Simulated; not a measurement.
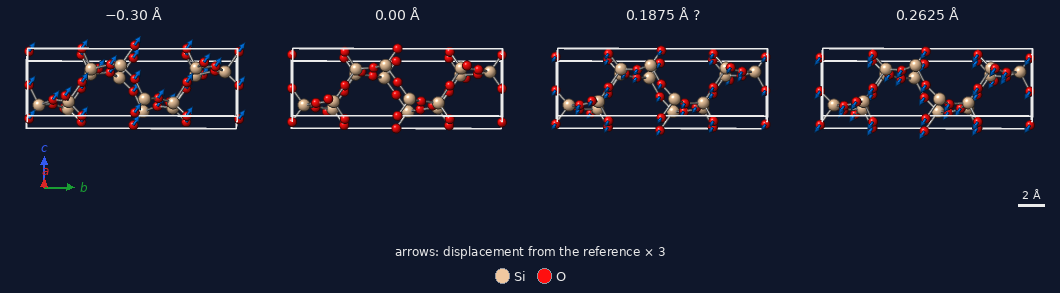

Energy scan for crystalline SiO₂ (Cmcm), in which the whole O sublattice is shifted rigidly, towards the nearest copy of atom 1 (Si) at 1.612 Å, all else fixed. The picture is a ball-and-stick view of the conventional cell (2 times the calculation's cell), repeated 1 × 1 × 1 with one cell outlined, seen from a free direction. Blue arrows: displacements from the reference. Lengths and directions refer to the drawn axes.

Computed with DFT PBEsol, scalar-relativistic, plane waves, PAW. Set-up: plane-wave cutoff 420 eV; k-point mesh 4 × 4 × 4; occupations gaussian; smearing width 0.05 eV; no spin polarisation. Energies (free energies at the smearing named) are counted from the relaxed crystal.

```
displacement (Å)  energy change (eV/cell)
         −0.3000                    10.98
         −0.1500                     2.40
          0.0000                     0.00
          0.0375                     0.14
          0.0750                     0.58
          0.1125                     1.32
          0.1875                        ?
          0.2250                     5.72
          0.2625                     8.07
```

One row is withheld. What is its energy?

A straight line between the two neighbours gives 4.25 eV/cell. A cubic through the four nearest rows (0.0750, 0.1125, 0.2250, 0.2625) gives, with Lagrange weights, (−0.2000)(0.58) + (0.5000)(1.32) + (1.0000)(5.72) + (−0.3000)(8.07) = 3.84 eV/cell. The calculation gives 3.85 eV/cell, so the cubic is 0.01 eV/cell too low and the straight line 0.40 eV/cell too high, as the curve bends upwards here.

The whole profile:

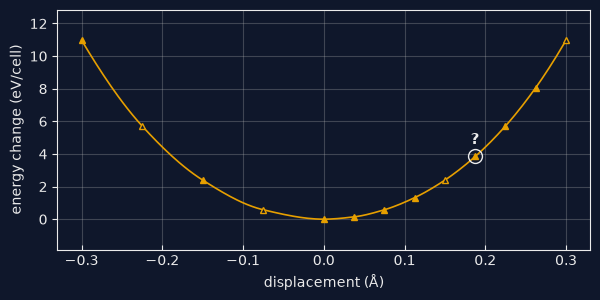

Run times: 9 of the runs behind this (PBEsol single point; inputs of 18 atoms) took 7 to 24 s of wall time each (median 15 s), on 4 threads of Arm Neoverse V2. Launch command: `dft run input.yaml --threads 4 --pin off --max-ram 9216MiB --backend cpu --events-out ev --progress --plain --runs-dir out`. The hosts were shared, so the times are rough. The program was a development build.
